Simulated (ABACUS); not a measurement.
# Tc: 7 runs along one coordinate

System: Tc (Fm-3m, 1 atom in the cell).
Method: Kohn-Sham DFT of a periodic cell, PBE, PseudoDojo NC SR 0.4.1 PBE standard, no spin polarisation (ABACUS 3.10.1).

The 7 runs differ only in the geometry, by an even scaling of the cell at fixed fractional positions. The structure derives from an entry of the Crystallography Open Database.

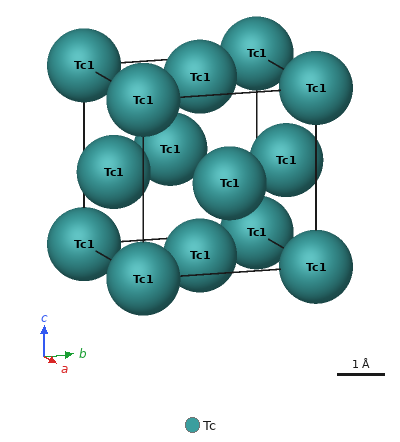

Figure 1. The structure of run 4 (spheres-only view of the cell 4 times as large as that of the calculation, set on its symmetry axes, seen slightly off an axis; atoms are numbered from 1 in the order of the input).

## Input of run 4
```
INPUT_PARAMETERS
suffix              Tc
calculation         scf
basis_type          pw
pseudo_dir          ./
symmetry            1
dft_functional      pbe
ecutwfc             84
pseudo_rcut         10
nspin               1
nbands              12
ks_solver           dav
smearing_method     fd
smearing_sigma      0.00367493
scf_thr             1e-08
scf_nmax            100
mixing_type         broyden
mixing_beta         0.7
cal_force           1
cal_stress          1
kpar                4
```

## File STRU of run 4
```
ATOMIC_SPECIES
Tc 97.9072 Tc.upf

LATTICE_CONSTANT
1.8897261246

LATTICE_VECTORS
0.0000000000 1.9500000000 1.9500000000
1.9500000000 0.0000000000 1.9500000000
1.9500000000 1.9500000000 0.0000000000

ATOMIC_POSITIONS
Direct

Tc
0.0
1
0.0000000000 0.0000000000 0.0000000000 1 1 1
```

## File KPT of run 4
```
K_POINTS
0
Gamma
12 12 12 0 0 0
```

Command:
```bash
OMP_NUM_THREADS=1 mpirun -np 4 abacus > log
```

Run 3 differs from it as follows:
```diff
-0.0000000000 1.9500000000 1.9500000000
-1.9500000000 0.0000000000 1.9500000000
-1.9500000000 1.9500000000 0.0000000000
+0.0000000000 1.9369123573 1.9369123573
+1.9369123573 0.0000000000 1.9369123573
+1.9369123573 1.9369123573 0.0000000000
```

## Results, with one run withheld

| run | volume per atom (Å³) | free energy per atom, from the lowest run given (meV) | pressure (GPa) |
| --- | --- | --- | --- |
| 1 | 13.940 | 17.97 | 13.30 |
| 2 | 14.237 | 0.00 | 6.14 |
| 3 | 14.533 | ? | ? |
| 4 | 14.830 | 0.30 | −5.98 |
| 5 | 15.126 | 16.04 | −11.09 |
| 6 | 15.423 | 40.72 | −15.65 |
| 7 | 15.720 | 73.37 | −19.71 |

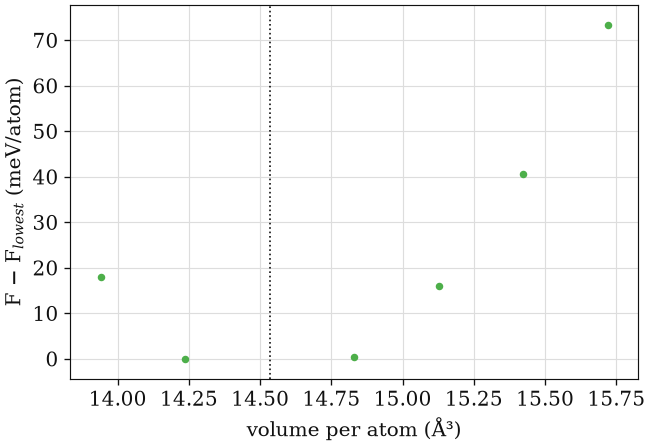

Figure 2. Free energy per atom of the runs given; the dotted line marks run 3.

What should run 3 give?

A cubic polynomial in V^(−2/3) (the Birch–Murnaghan form), fitted to the 6 runs given, misses them by at most 0.02 meV per atom. With x = V^(−2/3) − 0.16547 Å⁻², it reads F = 1.3471 − 5373.2 x + 1.0585e+06 x² + 1.8176e+06 x³ (meV per atom). At run 3 it gives −5.44 meV per atom, and the run itself gives −5.45. The slope of the fit gives a pressure −dF/dV of −0.20 GPa there, and the run prints −0.26 GPa. The two needn't agree exactly: the fit is approximate, and the printed stress is taken on a finite basis. The fit has its minimum at 14.523 Å³ per atom, where V d²F/dV² gives 297 GPa: the bulk modulus at this level, since symmetry fixes the shape and the positions.

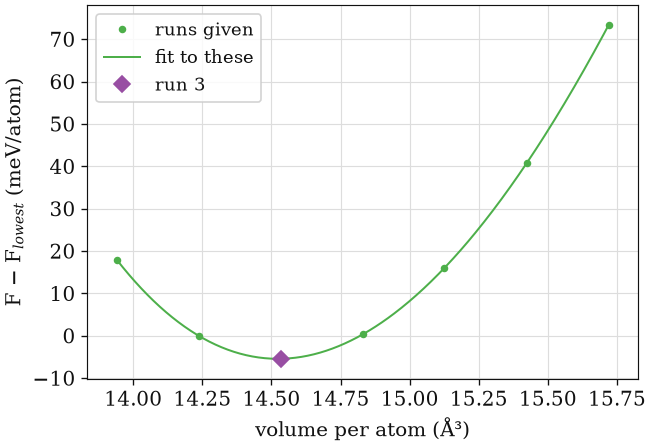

Figure 3. The fit and the withheld run.

## Some lines of the output (run 3)
```
[...]
                          Volume (Bohr^3) = 98.0746
                             Volume (A^3) = 14.5331
 E_Fermi        1.6827008395         22.8943194469
 E_Fermi        1.6365841183         22.2668692654
 E_Fermi        1.6491250400         22.4374972580
 E_Fermi        1.6482961887         22.4262201579
 E_Fermi        1.6482607267         22.4257376728
 E_KS(sigma->0) -169.6883217295      -2308.7280595779
 E_Fermi        1.6482931411         22.4261786929
 final etot is -2308.7329938 eV
 EFERMI = 22.426178693 eV
 TOTAL-PRESSURE: -2.614913 KBAR
 !FINAL_ETOT_IS -2308.7329937790677832 eV
```

Run times: 7 timed runs behind this (PBE equation of state) took 2.4 to 3.8 s of wall time each (median 2.4 s), on 4 MPI ranks of Intel Xeon Platinum 8488C (Sapphire Rapids). The hosts were shared with other jobs, which can slow a run.
